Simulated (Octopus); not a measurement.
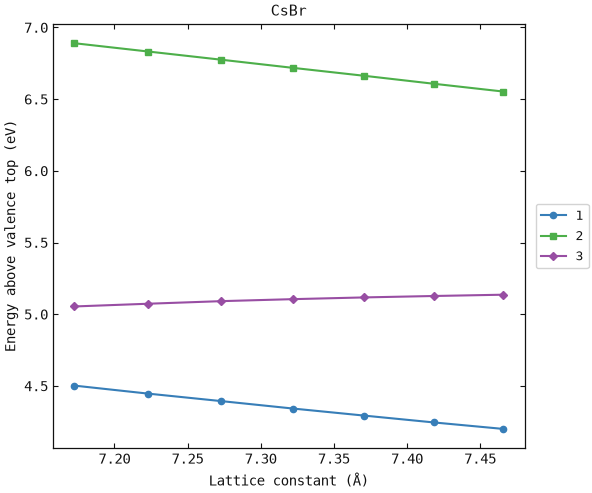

Lowest conduction level at each named k point, counted from the valence-band top at Γ. The curves are numbered.

System: rocksalt CsBr, space group Fm-3m, 2 atoms in the primitive cell. The cell is scaled uniformly. Octopus; PBE, pseudodojo_pbe (PseudoDojo 0.5, PBE), no spin polarisation, no spin-orbit coupling, 6×6×6 k mesh, Fermi-Dirac smearing of 0.05 eV.

> Which curve belongs to which k point: L, X and Γ?

1 is Γ; 2 is L; 3 is X. Γ falls by 0.30 eV, X rises by 0.09 eV and L falls by 0.34 eV.

> Which of these conduction levels is lowest, and does that change?

The lowest is the one at Γ, over the whole range, so among these points the gap stays direct.

Spin-orbit coupling is left out, which matters for Cs and Br. LDA, GGA and most meta-GGA functionals understate gaps. The usual form of CsBr is CsCl-type.

Timing: 7 timed runs behind this (PBE equation of state; inputs of 2 atoms) needed 2.8 to 3 min of wall time each (median 2.9 min), on one thread of Arm Neoverse V1. Launch command: `OMP_NUM_THREADS=1 octopus > out.log`. The hosts were shared with other jobs.
